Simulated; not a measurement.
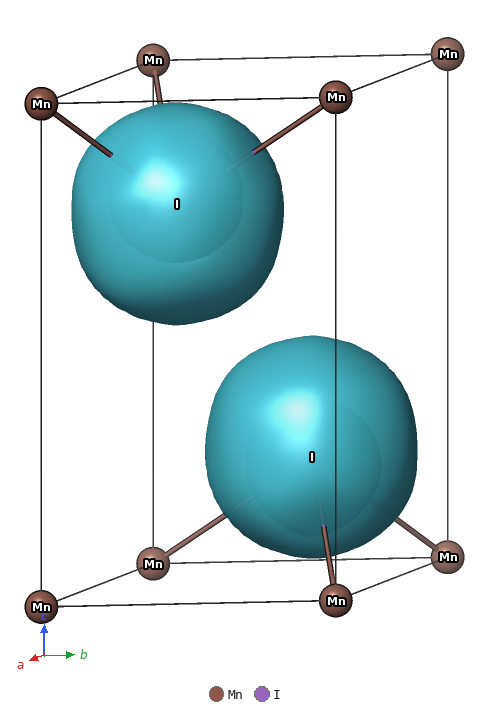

*MnI₂. Isosurface of the electron localisation function at 0.65 (cyan), seen at an oblique angle. Only the valence region is drawn (cores and ρ < 0.01 e/Å³ removed). Sticks mark near contacts.*

Space group P-3m1; spin-polarised.

These are results of DFT r2SCAN, scalar-relativistic, plane waves, PAW, not measurements.

Core electrons are frozen (PAW), and the valence fields are smoothed inside the atomic spheres.

The calculation's input:

```
crystal:
  lattice:
    - [4.1600018707, 0.0, 0.0]
    - [-2.0800009354, 3.6026672998, 0.0]
    - [0.0, 0.0, 6.82]
  atoms:
    - { symbol: Mn, position: [0.0, 0.0, 0.0], spin: 5.06 }
    - { symbol: I, position: [0.3333333333, 0.6666666667, 0.25] }
    - { symbol: I, position: [0.6666666667, 0.3333333333, 0.75] }
basis:
  ecutwfc: 500
kpoints:
  mp_grid: { grid: [6, 6, 4] }
hamiltonian:
  xc: r2scan
scf:
  occupations: { method: gaussian, width: 0.02 }
output:
  forces: true
  stress: true
  eigenvalues: true
  populations: true
  write_density: true
  write_potential: true
  elf: true
  volumetric_format: npy
magnetization:
  spin_polarized: true
relax:
  adjacent_minimum: "off"
  f_tol: 0.005
  max_steps: 80
  cell: { stress_tol: 0.05 }
```

Command:

```sh
dft run input.yaml --threads 1 --pin off --max-ram 2560MiB --backend cpu --events-out ev --progress --plain --runs-dir out
```

Below, planes, directions and counts refer to the conventional cell (a = 4.16 Å, b = 4.16 Å, c = 7.13 Å, α = 90.00°, β = 90.00°, γ = 120.00°).

The fields are those of the run's last geometry, not of the input's.

Q: Identify the bonds, lone pairs and shells in this picture.

A: At this value the surface marks out two regions wrapped around I (the valence shell of each), counted in one cell of 3 atoms. Regions shared between cells count once.

Values along some short contacts:
Mn–I (2.92 Å): the ELF peaks at about 0.75 in the valence shell of I, 1.2 Å from its nucleus, and is about 0.60 at the midpoint.

Q: Does the calculation make it a metal, or give it a gap?

A: It is gapped, with a Kohn–Sham gap of 2.1 eV at the computed k-points, an upper bound to the gap of this method.

Time and hardware: a run of the r2SCAN cell relaxation behind this (3 atoms in its input) took 3.5 min of wall time on one thread of Arm Neoverse V2, with a peak memory of 0.73 GiB. The host was shared, so the time is rough. The program was a development build.
